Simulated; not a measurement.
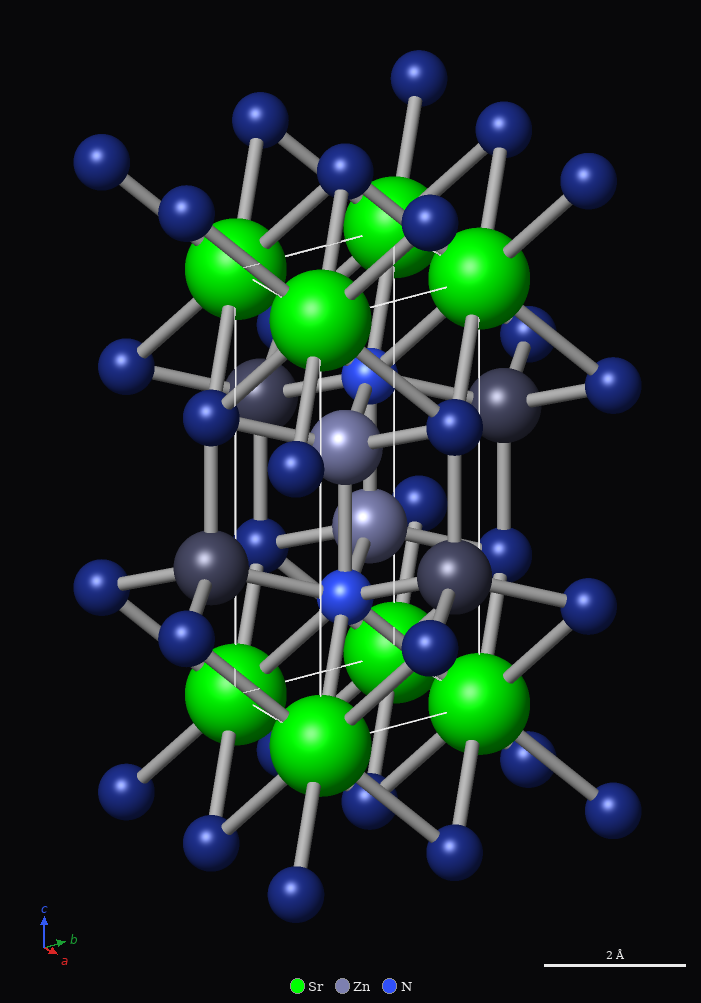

Ball-and-stick drawing of the structure, looking slightly off an axis. Atoms at the boundary of the conventional unit cell (the box) are drawn once for each face, edge or corner they touch. Every bond is drawn to its end, so some atoms lie outside the box, in fainter colours.

SrZn2N2, CaAl₂Si₂ type, space group P-3m1 (No. 164), a = 3.527 Å, b = 3.527 Å, c = 6.224 Å, α = 90.00°, β = 90.00°, γ = 120.00°. The structure comes from a structure listed in the Materials Project. Earlier steps of the study, as a rule a relaxation of our own, may have changed the cell and positions, so they can lie some per cent off the listed ones. It went into a calculation with the program.

This one geometry was computed with an electronic-structure code (DFT, plane waves, PAW) at six levels of theory: r2SCAN, PBE0, PBE with spin-orbit coupling, PBE, dielectric-dependent PBE0 (fraction 1/eps_inf of PBE) and LDA. It was relaxed beforehand with r2SCAN.

> Which level gives the highest pressure at this volume, and what does that say about its equilibrium volume?

Highest: PBE with spin-orbit coupling (3.5 GPa) and PBE (3.5 GPa), which points to the largest equilibrium volume. Lowest, with the smallest volume: LDA (-6.5 GPa). Levels within 0.5 GPa of each other can't be told apart.

> How does the band gap change with the level of theory?

LDA: a gap of 0.55 eV, direct; PBE with spin-orbit coupling: a gap of 0.56 eV, direct; PBE: a gap of 0.56 eV, direct; r2SCAN: a gap of 0.94 eV, direct; dielectric-dependent PBE0 (fraction 1/eps_inf of PBE): a gap of 1.35 eV, direct; PBE0: a gap of 2.31 eV, direct.

> Collect the results in a table.

| level | cutoff (eV) | k-mesh of the run's cell | gap (eV) | pressure (GPa) |
| --- | --- | --- | --- | --- |
| r2SCAN | 500 | 12×12×4 | 0.94 | 0.0 |
| PBE0 | 420 | 6×6×2 | 2.31 | 0.3 |
| PBE with spin-orbit coupling | 420 | 12×12×4 | 0.56 | 3.5 |
| PBE | 420 | 12×12×4 | 0.56 | 3.5 |
| dielectric-dependent PBE0 (fraction 1/eps_inf of PBE) | 420 | 6×6×2 | 1.35 | 1.9 |
| LDA | 420 | 12×12×4 | 0.55 | -6.5 |

Gaps are taken on the k-mesh, the band path or extra points of each run.

Run times: 6 timed runs behind this (inputs of 5 atoms) needed 2.7 s to 4.5 min of wall time each (median 15 s), on 4 threads of Arm Neoverse V1. Of these: LDA single point, 2.7 s; PBE band structure, 3.5 s; r2SCAN single point, 6.1 s; PBE0 single point, 31 s. Launch command: `dft run input.yaml --threads 4 --pin off --max-ram 5529MiB --backend cpu --events-out ev --progress --plain --runs-dir out`. This isn't a like-for-like benchmark. The hosts were shared, and the program was a development build.
